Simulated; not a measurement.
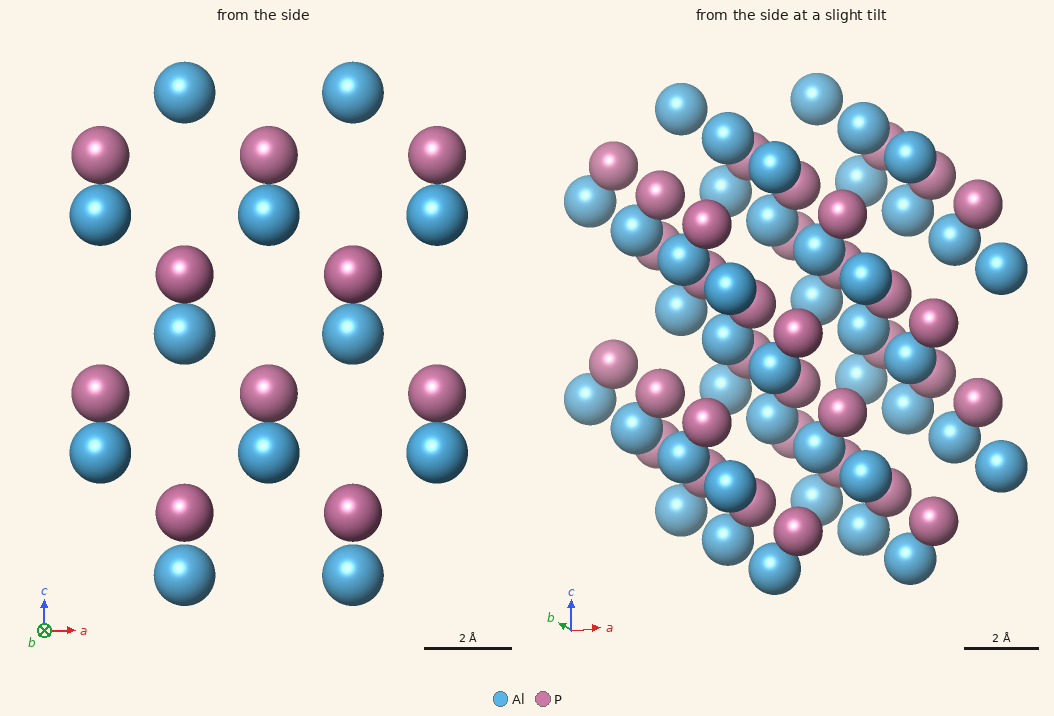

A spheres-only picture of a periodic slab, seen from the side and from the side at a slight tilt. The surface normal points up in side views; the vacuum is left out. 2×3 cells are drawn in the plane, with atoms at the edges repeated.

The cell holds 5 Al, 4 P. The slab was cut from bulk AlP (F-43m).

**Which species face the vacuum on either side?**

The top face ends in Al, the bottom face in Al. The two faces are alike.

**How thick is it?**

About 11 Å from the lowest to the highest atom.

**State the number of planes and their content from above.**

Nine planes: Al / P / Al / P / Al / P / Al / P / Al.

**What facet is shown?**

(1 0 0).

It derives from a structure based on an entry of the Crystallography Open Database, from which, or from its relaxed cell, a slab was cut. The atoms were relaxed in a fixed cell with DFT PBE, scalar-relativistic, plane waves, PAW.

Run time: the PBE relaxation behind this (9 atoms in its input) took 2.1 min on one thread of Intel Xeon at 2.5 GHz (Skylake/Cascade Lake), with a peak memory of 0.56 GiB. The host was shared, so the time is rough. The program was a development build.
